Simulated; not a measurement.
## Nudged elastic band of Ga6AsP4 (part 3 of 3)

Continued. System: Ga6AsP4 (defect cell, 11 atoms in the cell). Method: DFT PBE, scalar-relativistic, plane waves, PAW, no spin polarisation; cutoff 420 eV, 2×3×3 k-mesh, Gaussian smearing of 0.02 eV. The structure derives from a Materials Project entry. It belongs to a series of runs on one base structure; here: climbing-image band for the jump of As by 3.88 A.

Geometry of the input (Å; fractional positions):
```
0.0000  0.0000  6.3938
5.8216  3.3611  0.0000
-5.8216  3.3611  0.0000
Ga 0.4994  0.3333  1.0000
Ga 0.5126  0.6667  0.6667
Ga 0.4857  -0.0000  0.3333
Ga 0.9917  0.2881  0.3444
Ga 0.9917  0.7230  0.0452
Ga 0.9917  -0.0111  0.6103
As 0.8847  0.3333  1.0000
P  0.8836  0.6667  0.6667
P  0.3763  0.3339  0.3364
P  0.3763  0.6692  -0.0006
P  0.3763  -0.0031  0.6642
```

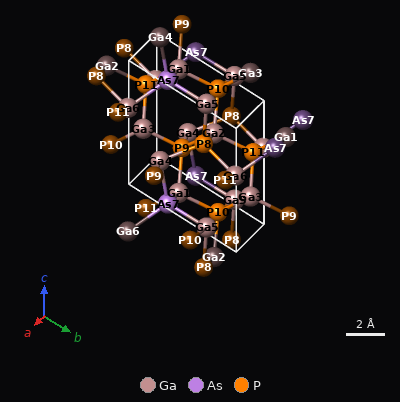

Fig. 1: The starting structure (ball-and-stick view of the cell of the calculation, seen slightly off an axis; neighbours outside the cell are drawn fainter; atoms are numbered from 1 in the order of the input). An atom can appear more than once, as a periodic image.

Output, continued:
```
  k-point 0: bands = ["-28.8031", "-28.7981", "-28.7595", "-28.7185", "-28.7098", "-8.4084", "-8.3818", "-8.3669", "-8.3481", "-8.3335", "-8.3118", "-8.3023", "-8.2946", "-8.2831", "-8.2543", "-8.2484", "-8.2270", "-8.2199", "-8.1993", "-8.1900", "-8.1718", "-8.1544", "-8.1424", "-8.1373", "-8.1309", "-8.1264", "-8.1125", "-8.1020", "-8.0699", "-8.0603", "-7.9004", "-7.8883", "-7.8858", "-7.8636", "-7.8481", "-5.6213", "-4.4099", "-3.4461", "-3.2287", "-3.0152", "-0.2959", "-0.0391", "0.3462", "0.8577", "1.2568", "2.3329", "2.4377", "2.6964", "3.8952", "4.0397", "4.2130", "4.6955", "5.2533", "5.5584", "5.7306", "5.8815", "7.2821", "7.5217", "8.0503", "8.5464", "9.0223", "9.3819", "9.9802", "10.1405", "10.4987", "10.7321", "10.9652", "11.1626"]
  k-point 1: bands = ["-28.8031", "-28.7981", "-28.7595", "-28.7185", "-28.7098", "-8.4088", "-8.3836", "-8.3675", "-8.3505", "-8.3345", "-8.3145", "-8.3035", "-8.2982", "-8.2848", "-8.2501", "-8.2465", "-8.2308", "-8.2133", "-8.1966", "-8.1860", "-8.1699", "-8.1588", "-8.1414", "-8.1386", "-8.1307", "-8.1210", "-8.1150", "-8.1026", "-8.0695", "-8.0594", "-7.8997", "-7.8880", "-7.8850", "-7.8630", "-7.8481", "-5.2815", "-4.3378", "-3.9994", "-3.5819", "-3.1280", "-0.3863", "0.2329", "0.5173", "1.1591", "1.7928", "2.5998", "3.1428", "3.3238", "3.5791", "3.7636", "3.9688", "4.3766", "5.0276", "5.1604", "5.3835", "6.3107", "6.5767", "7.1562", "7.6760", "8.8083", "9.2216", "9.4312", "9.6891", "9.9880", "10.2953", "10.6182", "11.0447", "11.0881"]
  k-point 2: bands = ["-28.8031", "-28.7981", "-28.7595", "-28.7185", "-28.7098", "-8.4089", "-8.3830", "-8.3675", "-8.3506", "-8.3344", "-8.3138", "-8.3043", "-8.2986", "-8.2848", "-8.2517", "-8.2462", "-8.2292", "-8.2117", "-8.1980", "-8.1906", "-8.1692", "-8.1547", "-8.1451", "-8.1382", "-8.1291", "-8.1232", "-8.1119", "-8.1027", "-8.0695", "-8.0594", "-7.8998", "-7.8879", "-7.8851", "-7.8630", "-7.8481", "-5.2572", "-4.4196", "-3.9697", "-3.5982", "-3.0619", "-0.1972", "0.0015", "0.4384", "1.1776", "1.7543", "2.6230", "3.2128", "3.3410", "3.6413", "3.7655", "4.0450", "4.4669", "4.9603", "5.1538", "5.3971", "6.0167", "6.5472", "7.1749", "8.0583", "8.4668", "9.2604", "9.4924", "9.7386", "10.0511", "10.3302", "10.5273", "10.8548", "11.0403"]
  k-point 8: bands = ["-28.8031", "-28.7981", "-28.7595", "-28.7185", "-28.7098", "-8.4092", "-8.3848", "-8.3679", "-8.3509", "-8.3353", "-8.3145", "-8.3043", "-8.2984", "-8.2848", "-8.2586", "-8.2453", "-8.2212", "-8.2116", "-8.1976", "-8.1891", "-8.1692", "-8.1539", "-8.1438", "-8.1390", "-8.1315", "-8.1215", "-8.1127", "-8.1022", "-8.0691", "-8.0591", "-7.8991", "-7.8879", "-7.8849", "-7.8630", "-7.8481", "-4.9999", "-4.4837", "-4.1587", "-3.6622", "-3.2855", "-0.2082", "0.5426", "0.6385", "1.1625", "1.6209", "2.2195", "2.7328", "3.2458", "3.9324", "4.1489", "4.5625", "4.6467", "4.7091", "5.2080", "5.5954", "6.2235", "6.7405", "7.3790", "7.8530", "8.3628", "8.7102", "8.9969", "9.0379", "9.5475", "9.9224", "10.2211", "10.4323", "10.6764"]
this run last wrote the band of iteration 18 to [file]
--- NEB band (7 images, 18 band iterations, 963 SCF iterations) ---
  forward barrier  = 1.354238 eV
  backward barrier = 1.354325 eV
  lagrangian_above_aufbau_ev (what the smearing adds, to first order; not taken off the barriers): saddle image -0.001254 eV, end points -0.005889 and -0.005826 eV
  climbing image's point = of an order that was not read
  energies are F+E_penalty+E_count in eV, relative to image 0
  image     s (Å)  Δ vs image 0  max|band force component| (eV/Å)
      0    0.0000      0.000000                                 —
      1    0.7498      0.193730                          1.556e-2
      2    1.4995      0.996001                          3.367e-2
  *   3    2.2493      1.354238                          4.403e-2
      4    3.2272      1.054234                          2.058e-2
      5    4.2052      0.501439                          9.055e-3
      6    5.1830     -0.000087                                 —
  climbing-image geometry (image 3):
  cell:  # Å, volume = 250.2198 Å³
    - [0.0, 0.0, 6.3938254255]
    - [5.8216461915, 3.3611289958, 0.0]
    - [-5.8216461915, 3.3611289958, 0.0]
  atoms:
    - { symbol: Ga, position: [0.49903116372858597, 0.31408223547879643, 0.9985049454029529] }
    - { symbol: Ga, position: [0.5103993108187418, 0.6682067427356696, 0.6723464146242596] }
    - { symbol: Ga, position: [0.5118483623866905, 0.004663400600046719, 0.32556252299030336] }
    - { symbol: Ga, position: [1.0176842448934458, 0.42493108627501097, 0.353981847907048] }
    - { symbol: Ga, position: [1.011151994661338, 0.6690773466618356, 0.096022445031058] }
    - { symbol: Ga, position: [0.9745024112903893, -0.01683810322973589, 0.6171089310511519] }
    - { symbol: As, position: [0.8225639321394035, 0.11700000922372672, 1.0470110441649905] }
    - { symbol: P, position: [0.877368425087265, 0.6541487939224365, 0.7197350569346822] }
    - { symbol: P, position: [0.3717016588527917, 0.346205003389913, 0.34505322720604326] }
    - { symbol: P, position: [0.3948933538605611, 0.6588019160916967, 0.005202987206375909] }
    - { symbol: P, position: [0.3788054820807867, -0.006945097749397278, 0.6528039107811339] }
```

The last band as extended XYZ (Å, eV, eV/Å):
```
11
Lattice="0.0000 0.0000 6.3938 5.8216 3.3611 0.0000 -5.8216 3.3611 0.0000" Properties=species:S:1:pos:R:3:forces:R:3 image=0 energy=-30578.82217
Ga   -3.8811    4.4815    3.1929    0.0000   0.0000   0.0018
Ga    0.0000    4.4815    3.2777    0.0000   0.0000  -0.0054
Ga   -1.9405    1.1204    3.1055    0.0000   0.0000  -0.0135
Ga   -0.3279    2.1262    6.3407   -0.0051  -0.0048  -0.0022
Ga    3.9458    2.5820    6.3407   -0.0016   0.0068  -0.0022
Ga   -3.6179    2.0141    6.3407    0.0067  -0.0020  -0.0022
As   -3.8811    4.4815    5.6567    0.0000   0.0000  -0.0003
P     0.0000    4.4815    5.6498    0.0000   0.0000   0.0196
P    -0.0146    2.2531    2.4058   -0.0122  -0.0027   0.0015
P     3.8991    2.2472    2.4058    0.0037   0.0119   0.0015
P    -3.8845    2.2219    2.4058    0.0085  -0.0092   0.0015
11
Lattice="0.0000 0.0000 6.3938 5.8216 3.3611 0.0000 -5.8216 3.3611 0.0000" Properties=species:S:1:pos:R:3:forces:R:3 image=1 energy=-30578.62843
Ga   -3.8925    4.4607    3.1561   -0.0419   0.0070  -0.0084
Ga   -0.0032    4.5151    3.2725   -0.0586  -0.0026  -0.0028
Ga   -1.9600    1.1289    3.1761   -0.0768  -0.0106  -0.0393
Ga   -0.0864    2.4413    6.4397   -0.3519  -0.1516  -0.0711
Ga    3.5344    2.4896    6.3383    0.0910  -0.0198  -0.0277
Ga   -3.5864    1.8075    6.2965    0.0149  -0.0575   0.0258
As   -4.1640    4.2456    5.5845    0.5221   0.2223   0.1759
P    -0.1545    4.6558    5.6374    0.0727   0.0138   0.0101
P    -0.0242    2.2776    2.4424   -0.0589  -0.0105   0.0004
P     3.8661    2.2639    2.4149   -0.0417   0.0012  -0.0579
P    -3.8789    2.2050    2.3638   -0.0708   0.0084  -0.0050
11
Lattice="0.0000 0.0000 6.3938 5.8216 3.3611 0.0000 -5.8216 3.3611 0.0000" Properties=species:S:1:pos:R:3:forces:R:3 image=2 energy=-30577.82616
Ga   -3.9173    4.4588    3.1637    0.0019   0.0581  -0.0522
Ga    0.0001    4.5153    3.2704   -0.0405   0.0063   0.0039
Ga   -1.9419    1.1353    3.2234   -0.1581   0.0290  -0.0601
Ga    0.2069    2.5865    6.5178   -0.3209  -0.0586   0.0205
Ga    3.3812    2.5144    6.3638   -0.0199  -0.0670  -0.1221
Ga   -3.6683    1.8573    6.2728   -0.0387  -0.1739   0.0526
As   -4.7527    4.0207    5.4079    0.7211   0.0960   0.1907
P    -0.2742    4.6384    5.6274    0.0631   0.0434   0.0158
P    -0.0142    2.2989    2.4263   -0.1021  -0.0218   0.0673
P     3.8481    2.2606    2.4825    0.0036   0.0383  -0.0436
P    -3.8642    2.2047    2.3663   -0.1095   0.0504  -0.0728
11
Lattice="0.0000 0.0000 6.3938 5.8216 3.3611 0.0000 -5.8216 3.3611 0.0000" Properties=species:S:1:pos:R:3:forces:R:3 image=3 energy=-30577.46793
Ga   -3.9845    4.4118    3.1907   -0.0492  -0.0103   0.0235
Ga   -0.0241    4.5058    3.2634    0.0070  -0.0061  -0.0125
Ga   -1.8682    1.1099    3.2727    0.0111   0.0160   0.0012
Ga    0.4130    2.6180    6.5069   -0.0054   0.0079  -0.0058
Ga    3.3361    2.5716    6.4651    0.0120  -0.0141   0.0068
Ga   -3.6906    2.0176    6.2308   -0.0181   0.0008   0.0026
As   -5.4142    3.9124    5.2593    0.0393   0.0245  -0.0286
P    -0.3818    4.6178    5.6097    0.0001  -0.0217   0.0144
P     0.0067    2.3234    2.3766   -0.0010  -0.0100   0.0065
P     3.8050    2.2318    2.5249    0.0217   0.0157  -0.0125
P    -3.8408    2.1708    2.4220   -0.0174  -0.0028   0.0044
11
Lattice="0.0000 0.0000 6.3938 5.8216 3.3611 0.0000 -5.8216 3.3611 0.0000" Properties=species:S:1:pos:R:3:forces:R:3 image=4 energy=-30577.76793
Ga   -3.9321    4.4190    3.0884    0.0485  -0.0035  -0.0449
Ga   -0.0271    4.4900    3.2949    0.0274  -0.0145   0.0097
Ga   -1.8288    1.0841    3.2677    0.0448  -0.0104   0.0072
Ga    0.6202    2.5709    6.4747    0.1036  -0.0350  -0.0163
Ga    3.3639    2.5034    6.4876    0.0513  -0.0403   0.0160
Ga   -3.7789    2.2336    6.1222   -0.0137   0.0986  -0.0474
As   -6.3162    3.9189    5.3966   -0.3838  -0.0012   0.0409
P    -0.4371    4.5852    5.6151    0.0037   0.0059   0.0041
P     0.0370    2.3017    2.3906    0.0552   0.0003   0.0052
P     3.8484    2.2206    2.4481    0.0444   0.0063  -0.0268
P    -3.8394    2.1636    2.5362    0.0187  -0.0062   0.0524
11
Lattice="0.0000 0.0000 6.3938 5.8216 3.3611 0.0000 -5.8216 3.3611 0.0000" Properties=species:S:1:pos:R:3:forces:R:3 image=5 energy=-30578.32073
Ga   -3.9188    4.4220    3.0586    0.0803   0.0014  -0.0342
Ga   -0.0350    4.4807    3.3036    0.0577  -0.0101   0.0066
Ga   -1.8990    1.0994    3.2080   -0.0131   0.0178  -0.0707
Ga    0.5890    2.4534    6.4251    0.0314  -0.1436  -0.0629
Ga    3.3650    2.1985    6.4337    0.0791  -0.3663  -0.0619
Ga   -3.7073    2.3072    6.1893    0.1589   0.0838   0.0819
As   -7.1120    4.2680    5.5729   -0.8870   0.4222   0.2125
P    -0.2017    4.5974    5.6600    0.3501   0.0193   0.0507
P     0.0197    2.2774    2.3973    0.0540  -0.0352   0.0084
P     3.8441    2.2092    2.4347    0.0712  -0.0046  -0.0140
P    -3.8811    2.1776    2.4391    0.0175   0.0154  -0.1164
11
Lattice="0.0000 0.0000 6.3938 5.8216 3.3611 0.0000 -5.8216 3.3611 0.0000" Properties=species:S:1:pos:R:3:forces:R:3 image=6 energy=-30578.82225
Ga   -3.8811    4.4815    3.0944    0.0000   0.0000  -0.0022
Ga    0.0000    4.4815    3.2835    0.0000   0.0000  -0.0098
Ga   -1.9405    1.1204    3.1937    0.0000   0.0000  -0.0046
Ga    0.3303    2.1232    6.3397    0.0014   0.0033   0.0062
Ga    3.6141    2.0135    6.3397    0.0022  -0.0028   0.0062
Ga   -3.9444    2.5856    6.3397   -0.0036  -0.0005   0.0062
As   -7.7622    4.4815    5.6574    0.0000   0.0000  -0.0004
P     0.0000    4.4815    5.6564    0.0000   0.0000  -0.0095
P     0.0145    2.2545    2.4058   -0.0010  -0.0024   0.0027
P     3.8857    2.2214    2.4058   -0.0016   0.0021   0.0027
P    -3.9002    2.2464    2.4058    0.0026   0.0004   0.0027
```

Key numbers:

| quantity | value |
| --- | --- |
| outcome | converged |
| highest image above the start | 1.354 eV |
| highest image above the end | 1.354 eV |
| electrons treated | 113 |
| wall time | 3.8 min (CPU time 10 min) |
| peak memory | 1.5 GiB |

The k-point mesh may be coarse for a cell of this size, so the results may not be converged. The order of the saddle point was not checked.

Hardware: 4 threads of Intel Xeon 6975P-C (Granite Rapids). The host was shared with other jobs. The program was a development build.
